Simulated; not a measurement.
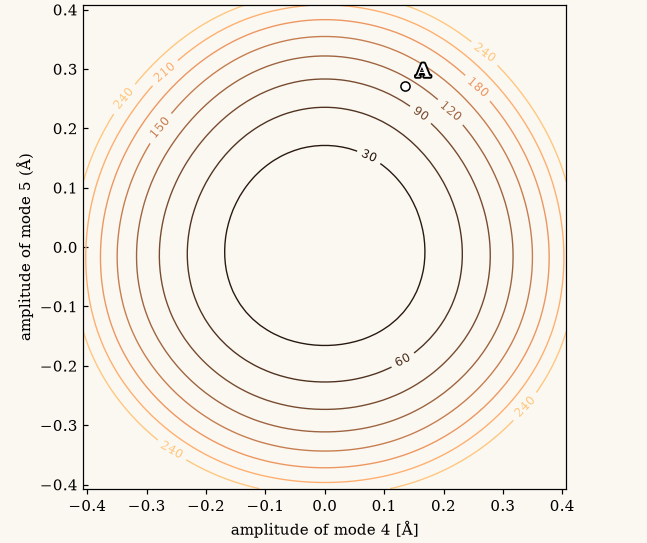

GaSb (P6_3mc, No. 186; 4 atoms in the cell). 
- The energy is mapped over two normal modes frozen in (zone-centre modes of the 4-atom cell of this scan).
- The first coordinate is: amplitude of mode 4 (36 cm⁻¹), largest displacement; the second: amplitude of mode 5 (36 cm⁻¹), largest displacement.
- Nothing is relaxed (the cell and all other modes fixed).
- The grid has 7 × 7 points; 28 points were computed and 21 follow by symmetry.
- Points are written as (first, second).
- Energies are in meV per cell, from the lowest grid point.
- 39 points of the grid have a gap on the k-mesh.
- Method: DFT LDA, scalar-relativistic, plane waves, PAW. Settings: cutoff 420 eV, k-mesh 9×9×6 in the order of the run's cell vectors, gaussian smearing 0.03 eV, no spin polarisation.

The picture shows contour lines labelled in meV (none above 240), the point A. Between grid points the surface is interpolated.

Is A at rest? If not, where is it pushed?

A, at (0.136 Å, 0.271 Å), is not a stationary point. The computed force is 400 meV for each Å towards smaller values of the first coordinate and 720 meV for each Å towards smaller values of the second coordinate.

PAW datasets: the set soft_1.

Timing: the run behind this (4 atoms in its input) took 22 min of wall time on 2 threads of Arm Neoverse N1. Launch command: `dft run input.yaml --threads 2 --pin off --max-ram 4096MiB --backend cpu --events-out ev --progress --plain --runs-dir out`. The host was shared with other jobs. The program was a development build.
